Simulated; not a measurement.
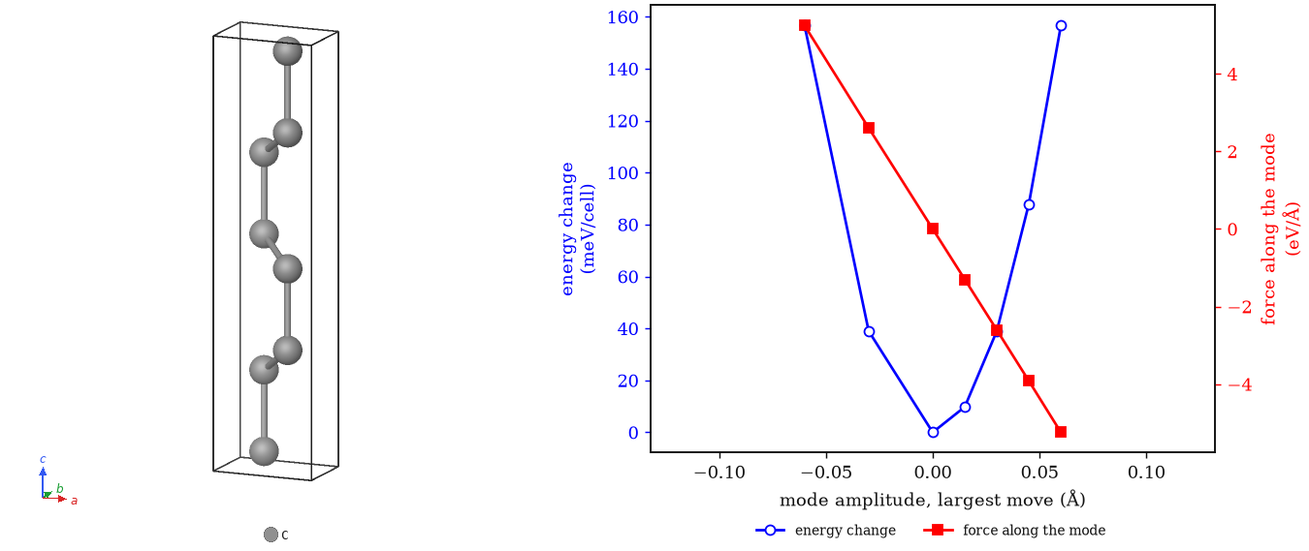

The picture above shows the energy change and force along the mode against mode amplitude for C, space group P6_3/mmc (No. 194). The cell is drawn beside the plot.

Starting cell:
```yaml
crystal:
  lattice:
    - [2.51156, 0.00000, 0.00000]
    - [-1.25578, 2.17508, 0.00000]
    - [0.00000, 0.00000, 8.36071]
  atoms:
    - { symbol: C, position: [0.33333, 0.66667, 0.03137] }
    - { symbol: C, position: [0.33333, 0.66667, 0.53137] }
    - { symbol: C, position: [0.66667, 0.33333, 0.28137] }
    - { symbol: C, position: [0.66667, 0.33333, 0.78137] }
    - { symbol: C, position: [0.33333, 0.66667, 0.21863] }
    - { symbol: C, position: [0.33333, 0.66667, 0.71863] }
    - { symbol: C, position: [0.66667, 0.33333, 0.46863] }
    - { symbol: C, position: [0.66667, 0.33333, 0.96863] }
```

Displacement pattern for amplitude 1 (x, y, z for each atom, in the order of the cell):
```tsv
atom	x	y	z
C1	0.00	0.00	0.00
C2	0.00	0.00	0.00
C3	0.00	0.00	1.00
C4	0.00	0.00	-1.00
C5	0.00	0.00	0.93
C6	0.00	0.00	-0.93
C7	0.00	0.00	0.38
C8	0.00	0.00	-0.38
```

Calculation: a normal mode of the cell frozen into a crystal at growing amplitude, by plane-wave density functional theory with PAW datasets, free energies less that of the undisturbed cell; scalar-relativistic. Level: PBE, no spin polarisation.

wave cutoff 420 eV; k mesh 12×12×4; occupations Gaussian; smearing width 0.05 eV; k shift (0, 0, 0) (mesh steps); start relaxed.

The points at mode amplitude −0.09, −0.03, 0.06 and 0.12 follow from computed ones by symmetry.

The points at mode amplitude −0.120 Å, −0.090 Å, 0.075 Å, 0.090 Å, 0.105 Å and 0.120 Å are left out of the plot. What values does the calculation give there?

```csv
"mode amplitude, largest move (Å)",energy change (meV/cell),force along the mode (eV/Å)
-0.120,634.7,10.8
-0.090,354.4,8.0
0.075,245.4,-6.6
0.090,354.4,-8.0
0.105,484.0,-9.3
0.120,634.7,-10.8
```

Time and hardware: 9 of the runs behind this (PBE single point; inputs of 8 atoms) took 1.8 to 5.4 s of wall time each (median 4.6 s), on 2 threads of Intel Xeon Platinum 8259CL (Skylake/Cascade Lake). Launch command: `dft run input.yaml --threads 2 --pin off --max-ram 5120MiB --backend cpu --events-out ev --progress --plain --runs-dir out`. The hosts were shared with other jobs. The program was a development build.
